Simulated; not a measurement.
Input

```
crystal:
  lattice:
    - [3.2788873906, 0.0, 0.0]
    - [-1.6394436953, 2.8395997764, 0.0]
    - [0.0, 0.0, 58.1600770227]
  atoms:
    - { symbol: Se, position: [0.3333333333, 0.6666666667, 0.3616466205] }
    - { symbol: Mo, position: [0.6666666667, 0.3333333333, 0.3904492469] }
    - { symbol: Se, position: [0.3333333333, 0.6666666667, 0.4192455501] }
    - { symbol: Se, position: [0.6666666667, 0.3333333333, 0.4712273203] }
    - { symbol: Mo, position: [0.3333333333, 0.6666666667, 0.5] }
    - { symbol: Se, position: [0.6666666667, 0.3333333333, 0.5287726797] }
    - { symbol: Se, position: [0.3333333333, 0.6666666667, 0.5807544499] }
    - { symbol: Mo, position: [0.6666666667, 0.3333333333, 0.6095507531] }
    - { symbol: Se, position: [0.3333333333, 0.6666666667, 0.6383533795] }
  periodic: [true, true, false]
basis:
  ecutwfc: 420
kpoints:
  mp_grid: { grid: [9, 9, 1] }
  band_path:
    path:
      - [0.0, 0.0, 0.0]
      - [0.05, 0.0, 0.0]
      - [0.1, 0.0, 0.0]
      - [0.15, 0.0, 0.0]
      - [0.2, 0.0, 0.0]
      - [0.25, 0.0, 0.0]
      - [0.3, 0.0, 0.0]
      - [0.35, 0.0, 0.0]
      - [0.4, 0.0, 0.0]
      - [0.45, 0.0, 0.0]
      - [0.5, 0.0, 0.0]
      - [0.4833333333, 0.0333333333, 0.0]
      - [0.4666666667, 0.0666666667, 0.0]
      - [0.45, 0.1, 0.0]
      - [0.4333333333, 0.1333333333, 0.0]
      - [0.4166666667, 0.1666666667, 0.0]
      - [0.4, 0.2, 0.0]
      - [0.3833333333, 0.2333333333, 0.0]
      - [0.3666666667, 0.2666666667, 0.0]
      - [0.35, 0.3, 0.0]
      - [0.3333333333, 0.3333333333, 0.0]
      - [0.3, 0.3, 0.0]
      - [0.2666666667, 0.2666666667, 0.0]
      - [0.2333333333, 0.2333333333, 0.0]
      - [0.2, 0.2, 0.0]
      - [0.1666666667, 0.1666666667, 0.0]
      - [0.1333333333, 0.1333333333, 0.0]
      - [0.1, 0.1, 0.0]
      - [0.0666666667, 0.0666666667, 0.0]
      - [0.0333333333, 0.0333333333, 0.0]
      - [0.182292, 0.184896, 0.0]
    npoints: 1
hamiltonian:
  xc: pbe
  dispersion: d3bj
scf:
  occupations: { method: gaussian, width: 0.02 }
  n_extra_bands: 6
output:
  forces: true
  stress: true
  eigenvalues: true
  write_density: true
  write_potential: true
  elf: true
  volumetric_format: npy
```

Command:

```sh
dft run input.yaml --threads 4 --pin off --max-ram 10240MiB --backend cpu --events-out ev --progress --plain --runs-dir out
```

Computed without spin polarisation.

Method: DFT PBE+D3(BJ), scalar-relativistic, plane waves, PAW.

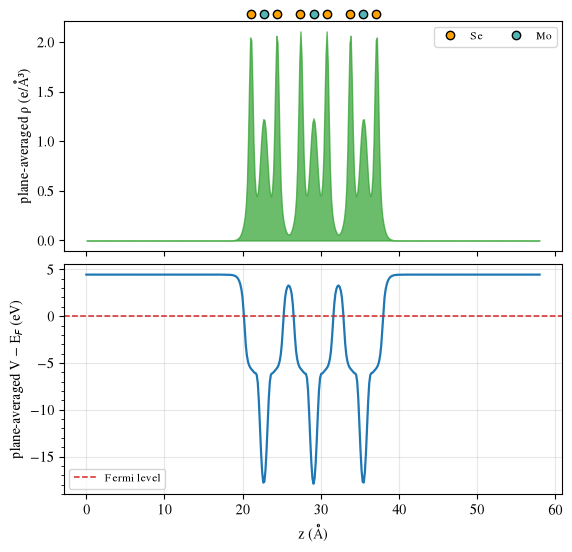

MoSe2 (slab). Plane average of the electrostatic potential energy of an electron and of the valence pseudo-density across the slab. Circles mark the heights of the atoms.

Core electrons are frozen (PAW), and the valence fields are smoothed inside the atomic spheres.

Q: How far above the Fermi level of the calculation is the vacuum level?

A: 4.4 eV. The slab has a gap, so where the Fermi level lies in it, or at its edge, is a convention, and this isn't a work function in the metallic sense.

Q: What are the slab's thickness and the vacuum gap?

A: The outermost nuclei are 16.1 Å apart, in 9 atomic planes; the rest of the cell's height, 42.1 Å, is vacuum.

The run behind this (9 atoms in its input) took 37 s (wall time) on 4 threads of Arm Neoverse V2, with a peak memory of 1.8 GiB. The host was shared with other jobs. The program was a development build.
